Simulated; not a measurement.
## Geometry relaxation, with input and output: Mo₅Si (part 1 of 2)

Mo₅Si (slab, 6 atoms in the cell), computed with DFT LDA, scalar-relativistic, plane waves, PAW, no spin polarisation.

The structure derives from an entry of the Crystallography Open Database. The input holds or restrains some coordinates. Figures and captions count atoms from 1; the log counts them from 0 in places.

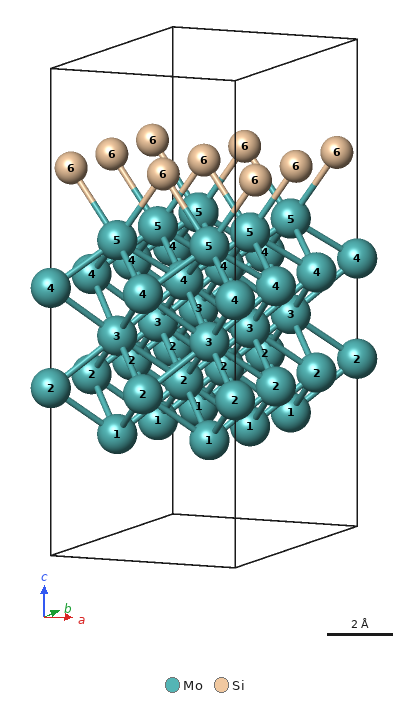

**Figure 1.** The input geometry (ball-and-stick view of the 2 × 3 repeat of the cell, with the vacuum cut short, seen slightly off an axis; atoms are numbered from 1 in the order of the input). An atom can appear more than once, as a periodic image. Near neighbours in the periodic cell (some may lie outside the picture): Mo has 4 Mo at 2.69 Å; Mo has 8 Mo at 2.59 to 2.73 Å; Mo has 4 Mo at 2.59 Å and 2 Si at 2.66 Å; Si has 2 Mo at 2.66 Å.

**Input file**
```yaml
crystal:
  lattice:
    - [3.1113246204, 0.0, 0.0]
    - [0.0, 3.1113246204, 0.0]
    - [0.0, 0.0, 25.2226492409]
  atoms:
    - { symbol: Mo, position: [0.5, 0.5, 0.3369986998] }
    - { symbol: Mo, position: [0.0, 0.0, 0.398675897] }
    - { symbol: Mo, position: [0.5, 0.5, 0.4587746558] }
    - { symbol: Mo, position: [0.0, 0.0, 0.522861545] }
    - { symbol: Mo, position: [0.5, 0.5, 0.5771433068] }
    - { symbol: Si, position: [0.0, 0.5, 0.6627806234] }
basis:
  ecutwfc: 420
kpoints:
  mp_grid: { grid: [9, 9, 1] }
hamiltonian:
  xc: lda
scf:
  occupations: { method: gaussian, width: 0.1 }
output:
  forces: true
  eigenvalues: true
  write_density: true
  write_potential: true
  elf: true
  volumetric_format: npy
relax:
  adjacent_minimum: "off"
  f_tol: 0.03
  max_steps: 70
  constraints: [{ sites: [0, 1] }]
efield:
  axis: 3
  dipole_correction: true
```

Run as:
```bash
dft run input.yaml --threads 1 --pin off --max-ram 2560MiB --backend cpu --events-out ev --progress --plain --runs-dir out
```

**The program's output**
```
Engine: dft, aarch64-unknown-linux-gnu
Pseudopotentials: kind: paw
Pseudopotential: Mo, paw, valence charge 14, recommended cutoff 420 eV (normal), Mo.paw
Pseudopotential: Si, paw, valence charge 4, recommended cutoff 420 eV (normal), Si.paw
Functional definition: SPW92
  exchange = slater_x
  correlation = pw_c
Crystal: 6 atoms, lattice volume = 244.164 Å³
Basis set: ecut = 420 eV, 4821 PW (Γ)
Bands: 45, of which v1, the nominal top of the filled ones, is band 37 counted from 1 (36 counted from 0)
Symmetry: 4 space group operations
Space group: Pmm2 (ITA 25), of the structure as read, at distance tolerance 6.3e-5 Å
k-points: 25 of 81
Non-local potential: Mo, projectors of the file, l = 0: 3, l = 1: 2, l = 2: 2, l = 3: 1
Non-local potential: Si, projectors of the file, l = 0: 2, l = 1: 2, l = 2: 2
PAW form: soft (Blöchl's): semilocal exchange-correlation on the pseudo side does not see the compensation charge
PAW frozen core: Mo, regenerated for the run's functional, and the local potential with it (the file was generated under x = pbe(κ = 0.804, μ = 0.2195149727645171), c = pbe(β = 0.06672455060314922))
PAW frozen core: Si, regenerated for the run's functional, and the local potential with it (the file was generated under x = pbe(κ = 0.804, μ = 0.2195149727645171), c = pbe(β = 0.06672455060314922))
PAW one-centre angular grid: Mo, 590 points (default); XC on 64 Gauss nodes
PAW one-centre angular grid: Si, 110 points (default); XC on 64 Gauss nodes
Initial density: superposition of atomic densities (neutral atoms: chi_scale 0, normalization atom), corrected by the library's trained network
Initial wavefunctions: pseudopotential atomic-orbital guess
Functional: x = slater, c = lda
SCF iter   1: F=—  HF=-24818.500533 eV  |F-HF|=—  |Δ(HF+E_count)|=         —  Δρ=1.07e-2  dr2=4.18e0  ethr=1.77e-3  p=-0.032 e·Å  D=-2.40e-2 V/Å  ΔV_dip=0.61 eV  dr2_dipole=1.73e0  V_vac-E_F(+/−)=4.96/4.35 eV  ⟨swp⟩=8.7  Hψ=5534  notcnv=0
efield: sawtooth ramp at fractional position 0.9499 (placed from the atoms, in the widest stretch of the axis that holds none; the zero of the levels goes with the place), width 0.1000; the density the first Hamiltonian is built on has a dipole p = -0.032 e·Å; the dipole correction subtracts the counter field D = -2.40e-2 V/Å, which shifts the + side's vacuum level by +0.61 eV against the − side's; the planar-averaged density in the ramp window peaks in size at 1.5e-5 e/Å³
preconditioner: auto → LDOS  [metal: Δε(μ)=0.013 eV  Ē_g=4.108 eV  σ=0.100 eV  W_gap=0.08  n_scr=44 (ndim 8)  ℏωp=13.9 eV  f_vac=0.530  D(μ)=5.88/eV (n_scr^D=36)  β→1.0]
SCF iter   2: F=—  HF=-24818.442173 eV  |F-HF|=—  |Δ(HF+E_count)|=   5.84e-2  Δρ=7.26e-3  dr2=2.23e0  ethr=1.77e-3  p=-0.070 e·Å  D=-5.21e-2 V/Å  ΔV_dip=1.31 eV  dr2_dipole=1.18e0  V_vac-E_F(+/−)=5.57/4.26 eV  ⟨swp⟩=2.0  Hψ=1446  notcnv=0  defer=37
SCF iter   3: F=—  HF=-24818.391025 eV  |F-HF|=—  |Δ(HF+E_count)|=   5.11e-2  Δρ=1.36e-3  dr2=7.73e-2  ethr=1.77e-3  p=-0.053 e·Å  D=-3.90e-2 V/Å  ΔV_dip=0.98 eV  dr2_dipole=3.48e-2  V_vac-E_F(+/−)=5.30/4.32 eV  ⟨swp⟩=1.5  Hψ=1103  notcnv=0  defer=37
SCF iter   4: F=—  HF=-24818.391491 eV  |F-HF|=—  |Δ(HF+E_count)|=   4.66e-4  Δρ=5.89e-4  dr2=2.29e-3  ethr=1.05e-4  p=-0.054 e·Å  D=-3.99e-2 V/Å  ΔV_dip=1.01 eV  dr2_dipole=2.69e-5  V_vac-E_F(+/−)=5.33/4.32 eV  ⟨swp⟩=1.4  Hψ=1313  notcnv=0  defer=35
SCF iter   5: F=—  HF=-24818.391154 eV  |F-HF|=—  |Δ(HF+E_count)|=   3.37e-4  Δρ=1.53e-4  dr2=4.93e-4  ethr=3.10e-6  p=-0.054 e·Å  D=-4.03e-2 V/Å  ΔV_dip=1.02 eV  dr2_dipole=2.90e-4  V_vac-E_F(+/−)=5.34/4.32 eV  ⟨swp⟩=2.0  Hψ=1532  notcnv=0  defer=33
SCF iter   6: F=—  HF=-24818.391167 eV  |F-HF|=—  |Δ(HF+E_count)|=   1.36e-5  Δρ=7.95e-5  dr2=8.21e-5  ethr=6.66e-7  p=-0.054 e·Å  D=-4.01e-2 V/Å  ΔV_dip=1.01 eV  dr2_dipole=3.57e-5  V_vac-E_F(+/−)=5.34/4.33 eV  ⟨swp⟩=1.7  Hψ=1144  notcnv=0  defer=33
SCF iter   7: F=-24818.391166 eV  HF=-24818.391168 eV  |F-HF|=1.93e-6  |Δ(HF+E_count)|=   2.55e-7  Δρ=2.00e-5  dr2=4.24e-6  ethr=3.04e-8  p=-0.054 e·Å  D=-4.00e-2 V/Å  ΔV_dip=1.01 eV  dr2_dipole=1.58e-7  V_vac-E_F(+/−)=5.35/4.34 eV  ⟨swp⟩=23.2  Hψ=12109  notcnv=0
SCF 1 converged in 7 iterations: F = -24818.391166 eV  dr2 = 4.24e-6
  Residual-converged pass: ⟨swp⟩=1.1  Hψ=1227  notcnv=0  max |occ|·‖R‖ = 7.0e-9 eV (tolerance 1.0e-8 eV)  dr2=4.24e-6  dr2_onsite=1.88e-8  max |Δocc| = 3.0e-10
  greatest PAW one-centre occupation: 0.999 electrons in one spin orbital (limit 2), on the Mo atom at site 3 (counted from 0), in its partial waves of l = 0
relax step   1: F+E_penalty+E_count = -24818.39116564 eV  Δ(F+E_penalty+E_count) = +0.000e0 eV  max|allowed force component| = 1.695e0 eV/Å  Δτ_max = 0.0000 Å  (7 SCF iters, dr2 threshold 2.25e-5 eV, accepted)
Initial density: handed on by an earlier stage of this run
Initial wavefunctions: those handed on with the density
iter 1 solved again at ethr=8.54e-4 eV; its pass at ethr=3.10e-3 eV (dr2=6.32e-1 eV) is discarded
SCF iter   1: F=—  HF=-24818.583573 eV  |F-HF|=—  |Δ(HF+E_count)|=         —  Δρ=9.20e-3  dr2=6.64e-1  ethr=8.54e-4  p=-0.054 e·Å  D=-4.00e-2 V/Å  ΔV_dip=1.01 eV  dr2_dipole=2.07e-2  V_vac-E_F(+/−)=5.37/4.36 eV  ⟨swp⟩=1.6  Hψ=3969  notcnv=0  defer=41
efield: sawtooth ramp at fractional position 0.9499 (handed on by an earlier solve), width 0.1000; the density the first Hamiltonian is built on has a dipole p = -0.054 e·Å; the dipole correction subtracts the counter field D = -4.00e-2 V/Å, which shifts the + side's vacuum level by +1.01 eV against the − side's; the planar-averaged density in the ramp window peaks in size at 1.6e-6 e/Å³
preconditioner: auto → LDOS  [metal: Δε(μ)=0.011 eV  Ē_g=4.075 eV  σ=0.100 eV  W_gap=0.06  n_scr=44 (ndim 8)  ℏωp=13.9 eV  f_vac=0.533  D(μ)=6.89/eV (n_scr^D=54)  β→1.0]
SCF iter   2: F=—  HF=-24818.555832 eV  |F-HF|=—  |Δ(HF+E_count)|=   2.77e-2  Δρ=7.42e-3  dr2=3.66e-1  ethr=8.54e-4  p=-0.046 e·Å  D=-3.40e-2 V/Å  ΔV_dip=0.86 eV  dr2_dipole=6.24e-5  V_vac-E_F(+/−)=5.22/4.36 eV  ⟨swp⟩=3.0  Hψ=1792  notcnv=0  defer=41
SCF iter   3: F=—  HF=-24818.522524 eV  |F-HF|=—  |Δ(HF+E_count)|=   3.33e-2  Δρ=1.77e-3  dr2=2.54e-2  ethr=4.95e-4  p=-0.047 e·Å  D=-3.52e-2 V/Å  ΔV_dip=0.89 eV  dr2_dipole=4.98e-4  V_vac-E_F(+/−)=5.26/4.37 eV  ⟨swp⟩=2.2  Hψ=1690  notcnv=0  defer=37
SCF iter   4: F=—  HF=-24818.520140 eV  |F-HF|=—  |Δ(HF+E_count)|=   2.38e-3  Δρ=3.29e-4  dr2=9.35e-4  ethr=3.44e-5  p=-0.046 e·Å  D=-3.41e-2 V/Å  ΔV_dip=0.86 eV  dr2_dipole=7.60e-5  V_vac-E_F(+/−)=5.23/4.37 eV  ⟨swp⟩=2.0  Hψ=1538  notcnv=0  defer=37
SCF iter   5: F=—  HF=-24818.519982 eV  |F-HF|=—  |Δ(HF+E_count)|=   1.58e-4  Δρ=1.34e-4  dr2=1.33e-4  ethr=1.26e-6  p=-0.045 e·Å  D=-3.34e-2 V/Å  ΔV_dip=0.84 eV  dr2_dipole=3.49e-6  V_vac-E_F(+/−)=5.22/4.38 eV  ⟨swp⟩=2.6  Hψ=1566  notcnv=0  defer=37
SCF iter   6: F=-24818.519968 eV  HF=-24818.519977 eV  |F-HF|=9.75e-6  |Δ(HF+E_count)|=   4.61e-6  Δρ=5.28e-5  dr2=1.42e-5  ethr=1.35e-7  p=-0.044 e·Å  D=-3.29e-2 V/Å  ΔV_dip=0.83 eV  dr2_dipole=5.88e-8  V_vac-E_F(+/−)=5.21/4.38 eV  ⟨swp⟩=21.8  Hψ=12568  notcnv=0
SCF 2 converged in 6 iterations: F = -24818.519968 eV  dr2 = 1.42e-5
  greatest PAW one-centre occupation: 0.999 electrons in one spin orbital (limit 2), on the Mo atom at site 1 (counted from 0), in its partial waves of l = 0
relax step   2: F+E_penalty+E_count = -24818.51996751 eV  Δ(F+E_penalty+E_count) = -1.288e-1 eV  max|allowed force component| = 3.939e-1 eV/Å  Δτ_max = 0.1401 Å  (6 SCF iters, dr2 threshold 1.00e-4 eV, accepted)
iter 1 solved again at ethr=3.78e-4 eV; its pass at ethr=3.10e-3 eV (dr2=2.80e-1 eV) is discarded
SCF iter   1: F=—  HF=-24818.551307 eV  |F-HF|=—  |Δ(HF+E_count)|=         —  Δρ=5.85e-3  dr2=2.52e-1  ethr=3.78e-4  p=-0.044 e·Å  D=-3.29e-2 V/Å  ΔV_dip=0.83 eV  dr2_dipole=3.27e-2  V_vac-E_F(+/−)=5.22/4.39 eV  ⟨swp⟩=1.8  Hψ=3786  notcnv=0  defer=37
efield: sawtooth ramp at fractional position 0.9499 (handed on by an earlier solve), width 0.1000; the density the first Hamiltonian is built on has a dipole p = -0.044 e·Å; the dipole correction subtracts the counter field D = -3.29e-2 V/Å, which shifts the + side's vacuum level by +0.83 eV against the − side's; the planar-averaged density in the ramp window peaks in size at 4.0e-6 e/Å³
preconditioner: auto → LDOS  [metal: Δε(μ)=0.004 eV  Ē_g=4.103 eV  σ=0.100 eV  W_gap=0.02  n_scr=44 (ndim 8)  ℏωp=13.9 eV  f_vac=0.537  D(μ)=6.84/eV (n_scr^D=54)  β→1.0]
SCF iter   2: F=—  HF=-24818.532268 eV  |F-HF|=—  |Δ(HF+E_count)|=   1.90e-2  Δρ=2.70e-3  dr2=2.91e-2  ethr=3.41e-4  p=-0.043 e·Å  D=-3.20e-2 V/Å  ΔV_dip=0.81 eV  dr2_dipole=3.36e-4  V_vac-E_F(+/−)=5.19/4.38 eV  ⟨swp⟩=2.1  Hψ=1692  notcnv=0  defer=37
SCF iter   3: F=—  HF=-24818.528145 eV  |F-HF|=—  |Δ(HF+E_count)|=   4.12e-3  Δρ=1.40e-3  dr2=1.08e-2  ethr=3.93e-5  p=-0.044 e·Å  D=-3.23e-2 V/Å  ΔV_dip=0.81 eV  dr2_dipole=1.14e-4  V_vac-E_F(+/−)=5.19/4.38 eV  ⟨swp⟩=3.0  Hψ=2065  notcnv=0  defer=37
SCF iter   4: F=—  HF=-24818.526802 eV  |F-HF|=—  |Δ(HF+E_count)|=   1.34e-3  Δρ=2.94e-4  dr2=5.39e-4  ethr=1.46e-5  p=-0.044 e·Å  D=-3.23e-2 V/Å  ΔV_dip=0.81 eV  dr2_dipole=3.13e-5  V_vac-E_F(+/−)=5.19/4.38 eV  ⟨swp⟩=2.1  Hψ=1470  notcnv=0  defer=37
SCF iter   5: F=—  HF=-24818.526810 eV  |F-HF|=—  |Δ(HF+E_count)|=   7.26e-6  Δρ=1.11e-4  dr2=1.32e-4  ethr=7.28e-7  p=-0.044 e·Å  D=-3.24e-2 V/Å  ΔV_dip=0.82 eV  dr2_dipole=5.56e-6  V_vac-E_F(+/−)=5.19/4.37 eV  ⟨swp⟩=2.0  Hψ=1660  notcnv=0  defer=37
iter 6 did not close the SCF: its close was put off until two iterations running show no level that it waits for move by more than its bar (scf_convergence_deferred on its scf_iter line)
SCF iter   6: F=-24818.526806 eV  HF=-24818.526808 eV  |F-HF|=2.54e-6  |Δ(HF+E_count)|=   1.44e-6  Δρ=2.20e-5  dr2=2.39e-6  ethr=1.31e-8  p=-0.044 e·Å  D=-3.25e-2 V/Å  ΔV_dip=0.82 eV  dr2_dipole=1.12e-6  V_vac-E_F(+/−)=5.19/4.37 eV  ⟨swp⟩=20.8  Hψ=12248  notcnv=0
SCF iter   7: F=-24818.526808 eV  HF=-24818.526808 eV  |F-HF|=2.99e-7  |Δ(HF+E_count)|=   4.04e-8  Δρ=7.57e-6  dr2=3.71e-7  ethr=3.23e-9  p=-0.044 e·Å  D=-3.26e-2 V/Å  ΔV_dip=0.82 eV  dr2_dipole=2.13e-7  V_vac-E_F(+/−)=5.19/4.37 eV  ⟨swp⟩=9.9  Hψ=9535  notcnv=0
SCF 3 converged in 7 iterations: F = -24818.526808 eV  dr2 = 3.71e-7
relax step   3: F+E_penalty+E_count = -24818.52680799 eV  Δ(F+E_penalty+E_count) = -6.840e-3 eV  max|allowed force component| = 1.893e-1 eV/Å  Δτ_max = 0.0964 Å  (7 SCF iters, dr2 threshold 9.70e-6 eV, accepted)
SCF iter   1: F=—  HF=-24818.537189 eV  |F-HF|=—  |Δ(HF+E_count)|=         —  Δρ=2.61e-3  dr2=5.64e-2  ethr=6.71e-4  p=-0.044 e·Å  D=-3.26e-2 V/Å  ΔV_dip=0.82 eV  dr2_dipole=9.98e-3  V_vac-E_F(+/−)=5.19/4.36 eV  ⟨swp⟩=2.4  Hψ=2108  notcnv=0  defer=38
efield: sawtooth ramp at fractional position 0.9499 (handed on by an earlier solve), width 0.1000; the density the first Hamiltonian is built on has a dipole p = -0.044 e·Å; the dipole correction subtracts the counter field D = -3.26e-2 V/Å, which shifts the + side's vacuum level by +0.82 eV against the − side's; the planar-averaged density in the ramp window peaks in size at 7.6e-7 e/Å³
preconditioner: auto → LDOS  [metal: Δε(μ)=0.010 eV  Ē_g=4.092 eV  σ=0.100 eV  W_gap=0.06  n_scr=44 (ndim 8)  ℏωp=13.9 eV  f_vac=0.535  D(μ)=7.05/eV (n_scr^D=54)  β→1.0]
SCF iter   2: F=—  HF=-24818.533341 eV  |F-HF|=—  |Δ(HF+E_count)|=   3.85e-3  Δρ=9.54e-4  dr2=5.58e-3  ethr=7.62e-5  p=-0.045 e·Å  D=-3.34e-2 V/Å  ΔV_dip=0.84 eV  dr2_dipole=1.13e-3  V_vac-E_F(+/−)=5.21/4.37 eV  ⟨swp⟩=2.0  Hψ=1603  notcnv=0  defer=38
SCF iter   3: F=—  HF=-24818.533001 eV  |F-HF|=—  |Δ(HF+E_count)|=   3.40e-4  Δρ=7.69e-4  dr2=2.45e-3  ethr=7.54e-6  p=-0.045 e·Å  D=-3.33e-2 V/Å  ΔV_dip=0.84 eV  dr2_dipole=1.54e-4  V_vac-E_F(+/−)=5.21/4.37 eV  ⟨swp⟩=2.8  Hψ=2049  notcnv=0  defer=38
SCF iter   4: F=—  HF=-24818.532444 eV  |F-HF|=—  |Δ(HF+E_count)|=   5.56e-4  Δρ=8.80e-5  dr2=4.79e-5  ethr=3.31e-6  p=-0.045 e·Å  D=-3.33e-2 V/Å  ΔV_dip=0.84 eV  dr2_dipole=1.83e-6  V_vac-E_F(+/−)=5.21/4.37 eV  ⟨swp⟩=2.8  Hψ=1905  notcnv=0  defer=38
SCF iter   5: F=—  HF=-24818.532533 eV  |F-HF|=—  |Δ(HF+E_count)|=   8.91e-5  Δρ=2.54e-5  dr2=4.33e-6  ethr=6.47e-8  p=-0.045 e·Å  D=-3.32e-2 V/Å  ΔV_dip=0.84 eV  dr2_dipole=2.37e-8  V_vac-E_F(+/−)=5.21/4.37 eV  ⟨swp⟩=2.7  Hψ=1941  notcnv=0  defer=38
SCF iter   6: F=-24818.532534 eV  HF=-24818.532534 eV  |F-HF|=1.99e-7  |Δ(HF+E_count)|=   7.04e-7  Δρ=8.92e-6  dr2=3.50e-7  ethr=3.03e-9  p=-0.045 e·Å  D=-3.31e-2 V/Å  ΔV_dip=0.84 eV  dr2_dipole=1.24e-7  V_vac-E_F(+/−)=5.21/4.37 eV  ⟨swp⟩=19.8  Hψ=10955  notcnv=0
SCF 4 converged in 6 iterations: F = -24818.532534 eV  dr2 = 3.50e-7
relax step   4: F+E_penalty+E_count = -24818.53253380 eV  Δ(F+E_penalty+E_count) = -5.726e-3 eV  max|allowed force component| = 3.808e-2 eV/Å  Δτ_max = 0.0441 Å  (6 SCF iters, dr2 threshold 2.24e-6 eV, accepted)
SCF iter   1: F=—  HF=-24818.532600 eV  |F-HF|=—  |Δ(HF+E_count)|=         —  Δρ=2.34e-4  dr2=7.20e-4  ethr=4.62e-6  p=-0.045 e·Å  D=-3.31e-2 V/Å  ΔV_dip=0.84 eV  dr2_dipole=9.22e-5  V_vac-E_F(+/−)=5.20/4.37 eV  ⟨swp⟩=2.0  Hψ=1810  notcnv=0  defer=1
efield: sawtooth ramp at fractional position 0.9499 (handed on by an earlier solve), width 0.1000; the density the first Hamiltonian is built on has a dipole p = -0.045 e·Å; the dipole correction subtracts the counter field D = -3.31e-2 V/Å, which shifts the + side's vacuum level by +0.84 eV against the − side's; the planar-averaged density in the ramp window peaks in size at 1.5e-6 e/Å³
preconditioner: auto → LDOS  [metal: Δε(μ)=0.010 eV  Ē_g=4.086 eV  σ=0.100 eV  W_gap=0.05  n_scr=44 (ndim 8)  ℏωp=13.9 eV  f_vac=0.535  D(μ)=7.00/eV (n_scr^D=54)  β→1.0]
SCF iter   2: F=—  HF=-24818.532570 eV  |F-HF|=—  |Δ(HF+E_count)|=   3.01e-5  Δρ=1.58e-4  dr2=1.85e-4  ethr=9.74e-7  p=-0.045 e·Å  D=-3.33e-2 V/Å  ΔV_dip=0.84 eV  dr2_dipole=3.67e-6  V_vac-E_F(+/−)=5.21/4.37 eV  ⟨swp⟩=2.0  Hψ=1594  notcnv=0  defer=1
SCF iter   3: F=—  HF=-24818.532561 eV  |F-HF|=—  |Δ(HF+E_count)|=   9.04e-6  Δρ=6.72e-5  dr2=4.11e-5  ethr=2.50e-7  p=-0.045 e·Å  D=-3.32e-2 V/Å  ΔV_dip=0.84 eV  dr2_dipole=4.31e-6  V_vac-E_F(+/−)=5.21/4.37 eV  ⟨swp⟩=2.2  Hψ=1519  notcnv=0  defer=1
SCF iter   4: F=—  HF=-24818.532648 eV  |F-HF|=—  |Δ(HF+E_count)|=   8.72e-5  Δρ=1.14e-5  dr2=2.64e-6  ethr=5.55e-8  p=-0.045 e·Å  D=-3.33e-2 V/Å  ΔV_dip=0.84 eV  dr2_dipole=4.83e-7  V_vac-E_F(+/−)=5.21/4.37 eV  ⟨swp⟩=2.1  Hψ=1479  notcnv=0  defer=1
SCF iter   5: F=—  HF=-24818.532648 eV  |F-HF|=—  |Δ(HF+E_count)|=   2.61e-7  Δρ=5.41e-6  dr2=2.94e-7  ethr=3.57e-9  p=-0.045 e·Å  D=-3.33e-2 V/Å  ΔV_dip=0.84 eV  dr2_dipole=3.30e-8  V_vac-E_F(+/−)=5.21/4.37 eV  ⟨swp⟩=2.0  Hψ=1502  notcnv=0  defer=1
SCF iter   6: F=-24818.532648 eV  HF=-24818.532648 eV  |F-HF|=6.50e-9  |Δ(HF+E_count)|=   4.41e-9  Δρ=1.05e-6  dr2=1.26e-8  ethr=1.35e-10  p=-0.045 e·Å  D=-3.33e-2 V/Å  ΔV_dip=0.84 eV  dr2_dipole=8.09e-10  V_vac-E_F(+/−)=5.21/4.37 eV  ⟨swp⟩=15.9  Hψ=9340  notcnv=0
SCF 5 converged in 6 iterations: F = -24818.532648 eV  dr2 = 1.26e-8
relax step   5: F+E_penalty+E_count = -24818.53264764 eV  Δ(F+E_penalty+E_count) = -1.138e-4 eV  max|allowed force component| = 6.569e-3 eV/Å  Δτ_max = 0.0048 Å  (6 SCF iters, accepted)
```

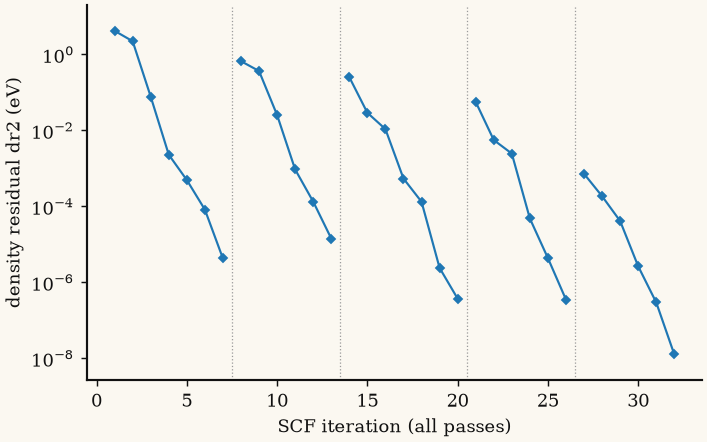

**Figure 2.** Convergence of the self-consistent field: density residual dr2 against the SCF iteration. The dotted lines part the SCF passes of the relaxation: geometry steps, rejected trials and re-solves on a re-selected basis. The 5 passes take 6 to 7 iterations each, 32 in all.

Time and hardware: the LDA relaxation behind this (6 atoms in its input) took 2.8 min of wall time on one thread of Arm Neoverse V2, with a peak memory of 0.5 GiB. The host was shared, so the time is rough. The program was a development build.
